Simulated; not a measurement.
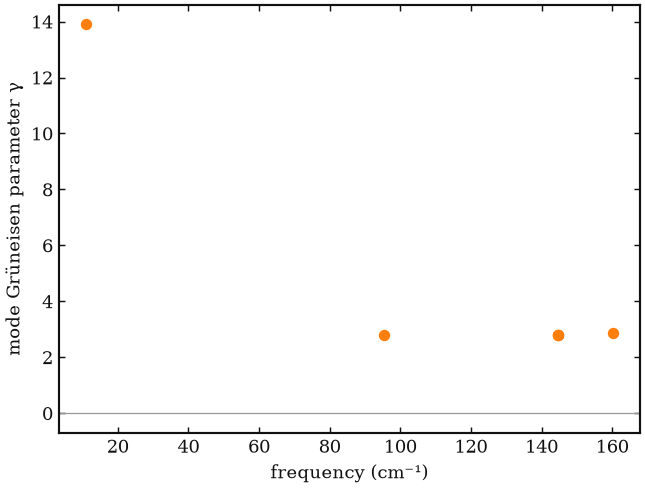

The plot gives the computed mode Grüneisen parameters against frequency for Au, space group Im-3m (No. 229).

Structure:
```xyz
1
Lattice="-1.6076 1.6076 1.6076 1.6076 -1.6076 1.6076 1.6076 1.6076 -1.6076" Properties=species:S:1:pos:R:3 pbc="T T T"
Au    0.0000    0.0000    0.0000
```

Computed with an electronic-structure code: mode Grüneisen parameters, minus d ln(frequency) over d ln(volume), from cells at 0.98 and 1.02 times the rest volume with shape and atoms relaxed, modes matched by rank; plane waves with PAW datasets, Γ-centred k mesh. Level: LDA, no spin polarisation.

| setting | value |
| --- | --- |
| wave cutoff | 420 eV |
| k mesh | 20×20×20 |
| occupations | Fermi–Dirac |
| smearing width | 0.15 eV |
| phonon method | linear response |
| q mesh | 2×2×2 |

### What range do the mode Grüneisen parameters cover, and does any mode soften under pressure?

They run from 2.79 to 13.90; none is negative, so every mode shown stiffens under compression.

Caveats: levels loosely converged; metal sensitive to the k mesh.

Wall times: LDA single point (2 runs), 3 to 3.1 s each; LDA cell relaxation, 14 s; LDA phonon run (3 runs), 95 to 99 s each. They ran on one thread of Arm Neoverse V1. Each time covers all that its run computed. The hosts were shared with other jobs. The program was a development build.
